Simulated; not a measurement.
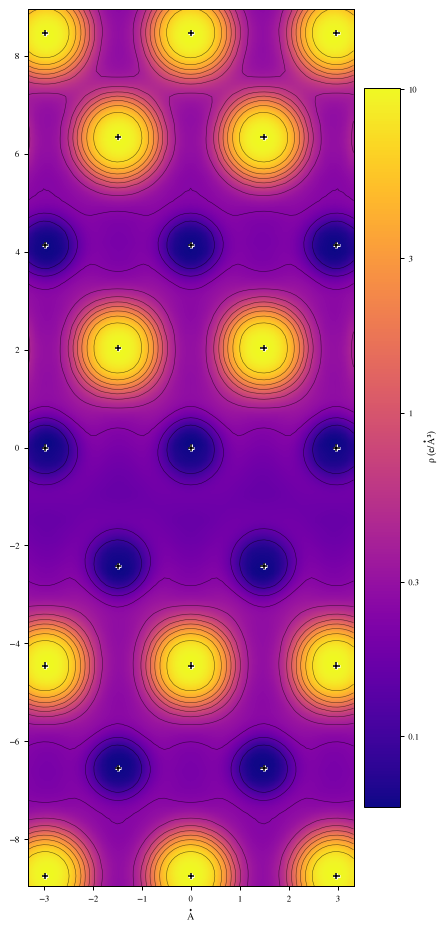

The valence charge density (pseudo) on a plane through atoms (crosses mark nuclei in the plane).

Method: DFT PBEsol, scalar-relativistic, plane waves, PAW.

Candidates:
A. C, a = 2.52 Å, b = 2.52 Å, c = 31.10 Å, α = 90.00°, β = 90.00°, γ = 120.00°. Space group R-3m; computed pressure about −7 GPa in this cell.
B. AlRu (interface cell), a = 2.98 Å, b = 4.21 Å, c = 17.22 Å, α = 90.00°, β = 90.00°, γ = 90.00°. Computed pressure about −2 GPa in this cell; computed without spin polarisation.
C. CoSi₂, a = 5.31 Å, b = 5.31 Å, c = 5.31 Å, α = 90.00°, β = 90.00°, γ = 90.00°. Space group Fm-3m; computed without spin polarisation.

Question: Which candidate gave the map?

Answer: Candidate B: AlRu on the (010) plane of the calculation cell, which holds Al and Ru. Al–Ru (2.52 Å): ρ is about 0.41 e/Å³ halfway. Ru–Ru (2.60 Å): the density is about 0.47 e/Å³ at the midpoint.

Run times: 3 timed runs behind this (inputs of 3 to 16 atoms) took 44 s to 3.8 min of wall time each, on 1 to 2 threads of AMD EPYC 7R43 (Zen 3) or Intel Xeon Platinum 8259CL (Skylake/Cascade Lake). The hosts were shared, and the program was a development build.
